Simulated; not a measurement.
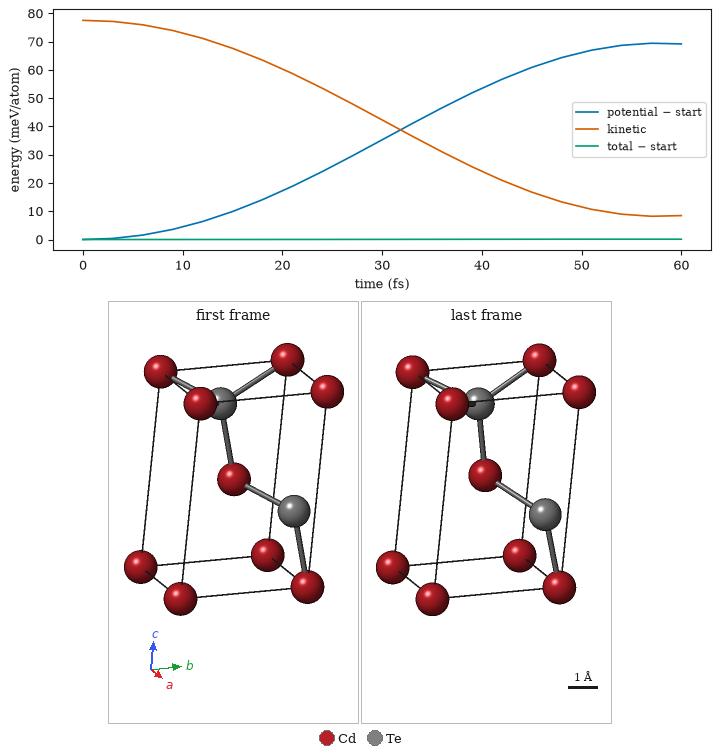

First-principles dynamics of a 4-atom cell of CdTe (set up in F-43m), 60 fs long. Style: ball-and-stick. Shown: the reduced simulation cell, slightly off an axis. Bonds to atoms that aren't drawn are left out. Lengths and directions refer to the drawn axes.

Theory: DFT, PBE, all-electron LAPW, scalar-relativistic. Settings: plane-wave cutoff 264 eV; k-point mesh 3 × 5 × 5; Fermi-Dirac smearing 0.08 eV; constant energy (NVE); velocities drawn for 800 K; time step 3 fs.

Input
```yaml
crystal:
  lattice:
    - [0.0, 6.5642271124, 6.5642271124]
    - [3.2821135562, 0.0, 3.2821135562]
    - [3.2821135562, 3.2821135562, 0.0]
  atoms:
    - { symbol: Cd, position: [0.0, 0.0, 0.0] }
    - { symbol: Cd, position: [0.5, 0.0, 0.0] }
    - { symbol: Te, position: [0.375, 0.75, 0.75] }
    - { symbol: Te, position: [0.875, 0.75, 0.75] }
kpoints:
  mp_grid: { grid: [3, 5, 5] }
scf:
  occupations: { method: fermi_dirac, width: 0.08 }
hamiltonian:
  xc: pbe
  pseudopotentials: { kind: all_electron, lapw: { basis_error: 0.001 } }
output:
  forces: true
  stress: true
md:
  timestep: 3.0
  n_steps: 20
  ensemble: nve
  temperature: 800
  initial_velocities: maxwell_boltzmann
  seed: 623386
```

Run as
```bash
dft run input.yaml --threads 2 --pin off --max-ram 4096MiB --backend cpu --events-out ev --progress --plain --runs-dir out
```

Question: Is this trajectory numerically sound?

Answer: The total energy stays between −0.0013 and 0.11 meV per atom of its start. A straight-line fit has a slope that amounts to +0.14 meV per atom over 60 fs (0.3 % of the mean kinetic energy), and the ripple about it is under 0.1 % of the kinetic energy's fluctuation. With a drift under 2 % and a ripple under 7 %, the integration is accurate. With so few atoms the kinetic temperature swings widely, between 80 and 800 K; its mean in the second half is 210 K. The first frame carries almost no forces, so kinetic energy first flows into potential energy: the temperature drops from 800 to 85 K within 57 fs, and without a thermostat its mean stays below the start. The potential energy still changes at the end, so equilibrium isn't shown. The potential energy in the second half lies on average 57.4 meV per atom above the first frame. The mean pressure there is 1.8 GPa.

The run took 14 min on 2 threads of AMD EPYC 7R13 Processor (Zen 3) (shared host), peak memory 0.82 GiB.
